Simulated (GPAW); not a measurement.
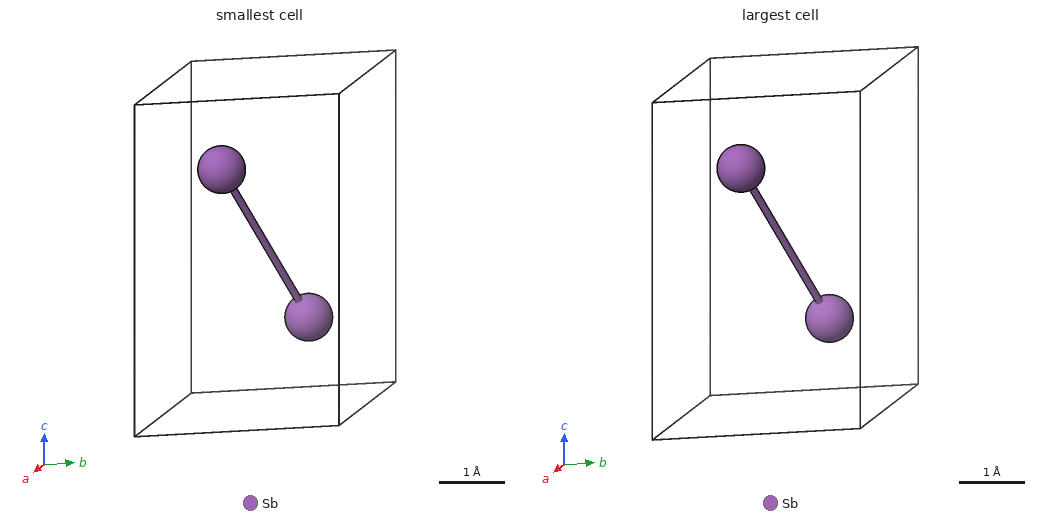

Sb, hexagonal close-packed (Mg type), space group P6₃/mmc (No. 194), relaxed (cell and atoms, zero pressure) with five choices of dispersion term on top of PBEsol; the smallest and the largest of the relaxed conventional cells are drawn to one scale (sticks follow a distance rule). The start was a structure listed in the Materials Project. This isn't the form of Sb at room conditions, which is rhombohedral.

Alike in all runs: GPAW 26.7.0; functional PBEsol; potentials PAW data sets generated in the run's folder for this functional; cutoff 600 eV; k mesh 7 × 7 × 4 on the run's cell of 2 atoms; occupations fermi-dirac, width 0.05 eV; no spin polarisation; no spin-orbit coupling. All runs are metallic.

```tsv
level	volume (Å³/atom)	a (Å)	c (Å)
D3(BJ)	?	?	?
D3	25.44	3.319	5.335
D4	25.26	3.310	5.324
D3(BJ)-ATM	24.89	3.293	5.301
none	26.02	3.343	5.377
```

What does D3(BJ) give?

Volume 24.75 Å³/atom; a 3.287 Å; c 5.290 Å. That is the smallest volume of all.

Order the levels by the relaxed volume, smallest first.

D3(BJ) (24.75 Å³/atom), D3(BJ)-ATM (24.89 Å³/atom), D4 (25.26 Å³/atom), D3 (25.44 Å³/atom), none (26.02 Å³/atom). Rows within a few tenths of a per cent can't be told apart.

Caveat: the grids may change between steps; pairwise dispersion terms can overbind metals strongly.

Timing: 5 timed runs behind this (inputs of 2 atoms) needed 78 s to 1.8 min of wall time each (median 97 s), on one thread of Arm Neoverse V1. For example: PBEsol cell relaxation, 78 s; PBEsol+D3(BJ) cell relaxation, 97 s; PBEsol+D4 cell relaxation, 1.8 min; PBEsol+D3 cell relaxation, 1.8 min. This isn't a like-for-like benchmark. The hosts were shared, so the times are rough.
